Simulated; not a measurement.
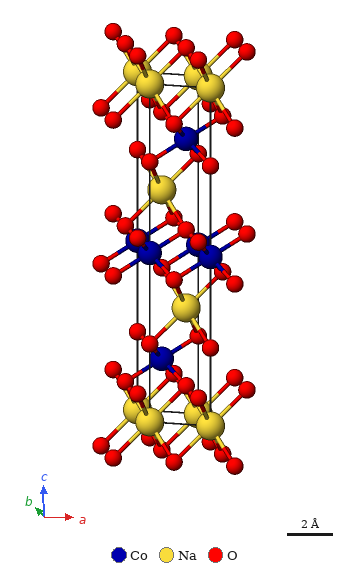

Starting structure of a crystal of NaCoO$_{2}$ (set up in R-3m). The picture is a ball-and-stick view of the conventional cell (3 times the calculation's cell), seen slightly off an axis. Lengths and directions refer to the drawn axes.

The run lets cell and atoms move.

The calculation used Kohn-Sham DFT of a periodic cell, PBEsol with D3(BJ), built-in PAW.

Input file:
```yaml
crystal:
  lattice:
    - [1.4406845822, 0.8317796313, 5.146655142]
    - [-1.4406845822, 0.8317796313, 5.146655142]
    - [0.0, -1.6635592627, 5.146655142]
  atoms:
    - { symbol: Co, position: [0.5, 0.5, 0.5], spin: 2.0 }
    - { symbol: Na, position: [0.0, 0.0, 0.0] }
    - { symbol: O, position: [0.76940706, 0.76940706, 0.76940706] }
    - { symbol: O, position: [0.23059294, 0.23059294, 0.23059294] }
hamiltonian:
  xc: pbesol
  pseudopotentials: { kind: paw }
  dispersion: d3bj
magnetization:
  spin_polarized: true
kpoints:
  mp_grid: { grid: [11, 11, 11] }
scf:
  occupations: { method: fermi_dirac, width: 0.05 }
output:
  forces: true
  stress: true
relax:
  f_tol: 0.01
  max_steps: 40
  cell: { stress_tol: 0.05 }
```

Launched with:
```bash
dft run input.yaml --threads 2 --pin off --max-ram 5632MiB --backend cpu --events-out ev --progress --plain --runs-dir out
```

Question: Predict the outcome.

Answer: Over 4 accepted moves (6 points after the start) the energy falls by 5.1 meV per atom. The largest force component goes from 0.43 to 0.0012 eV/Å. Pressure: −4.92 GPa at the start and −0.02 GPa at the end. The SCF was repeated twice at an unchanged geometry on a basis and grid sized afresh for the cell, which shifted the energy by 0.9 meV per atom at most. The largest moves relative to the cell, 0.011 Å, are those of O atoms. Na and Co stay in place. Cell: a = b 2.881 → 2.872 Å (−0.3 %), c 15.440 → 15.184 Å (−1.7 %). Volume −2.3 %. Some distances before and after: Co–O 1.934 → 1.916 Å, Na–O 2.299 → 2.284 Å, Na–Na 2.881 → 2.872 Å. The space group stays R-3m (No. 166). The program noted that the starting moments weren't kept.

After the run, drawn alike:

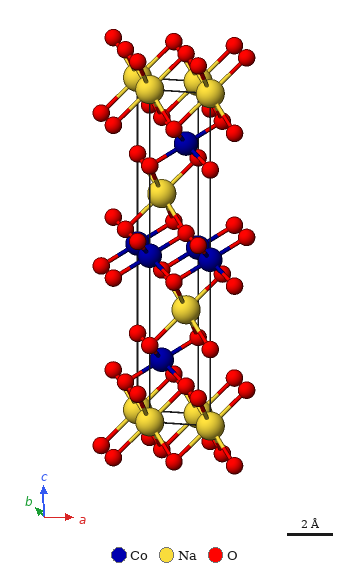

Limits of the set-up: only the magnetic order of this start and cell was tried (total moment 0.0 μB per cell).

The PBEsol+D3(BJ) cell relaxation behind this (4 atoms in its input) took 25 s of wall time on 2 threads of Intel Xeon 6975P-C (Granite Rapids), with a peak memory of 0.56 GiB. The host was shared, so the time is rough. The program was a development build.
